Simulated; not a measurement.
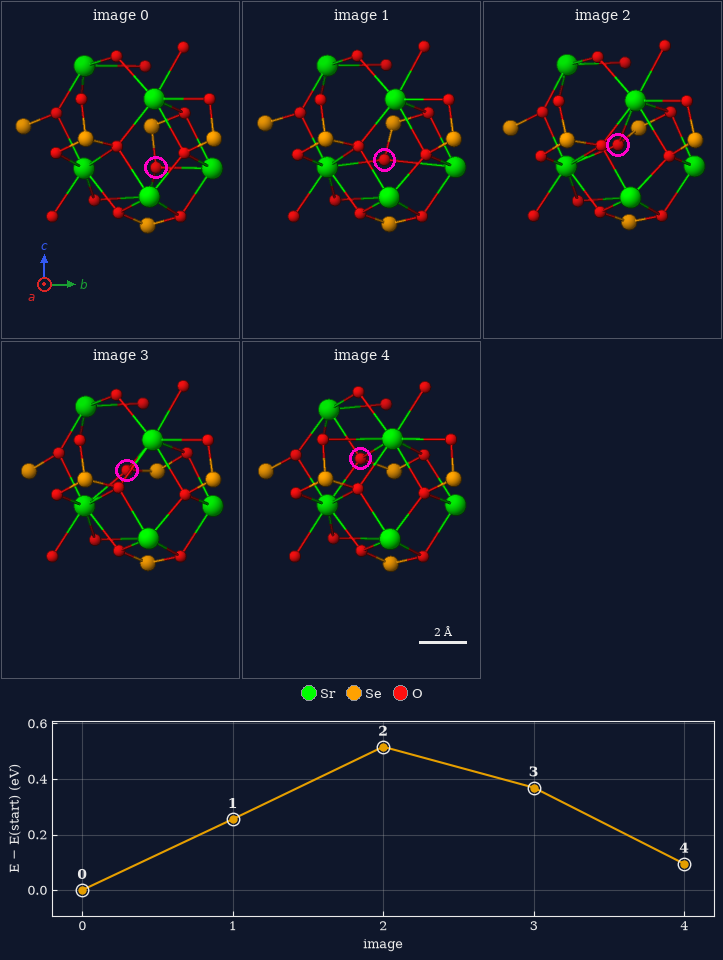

A search for the minimum-energy path of a defect cell of composition Sr4Se4O11 with an O vacancy (19 atoms in the cell) by the nudged elastic band. Images are numbered from 0 (start) to 4 (end). Style: ball-and-stick. Shown: the atoms within 5.0 Å of the middle of the path, along the a axis. The moving atom is ringed, with any periodic copies. Bonds to atoms that aren't drawn are left out.

These are results of DFT, PAW plane waves, PBE, not measurements. Settings: plane-wave cutoff 420 eV; k-point mesh 2 × 3 × 2; Gaussian smearing 0.1 eV; 3 movable images; climbing image; force threshold 0.05 eV/Å; iteration limit 40.

**Describe the mechanism and the energy profile.**

It is a vacancy jump: a nearby atom moves into the empty site and leaves its own site empty. An O atom travels furthest, 2.70 Å from end to end, roughly along [1 −1 1], on a path that bends up to 0.77 Å away from the straight line. At the highest image its nearest neighbour (Se) is 1.76 Å away, against 1.78 Å at the start, and the surrounding atoms stand up to 0.32 Å off the mean of their end positions. Forward barrier 0.52 eV, backward barrier 0.42 eV, with image 2 at the top; the reaction energy is +0.09 eV. The band is converged.

Limits of the set-up: the periodic images lie only 5.5 Å apart, so the values are limited by the cell's size.

The run took 8.9 min on 4 threads of Arm Neoverse V2 (shared host), peak memory 1.6 GiB.
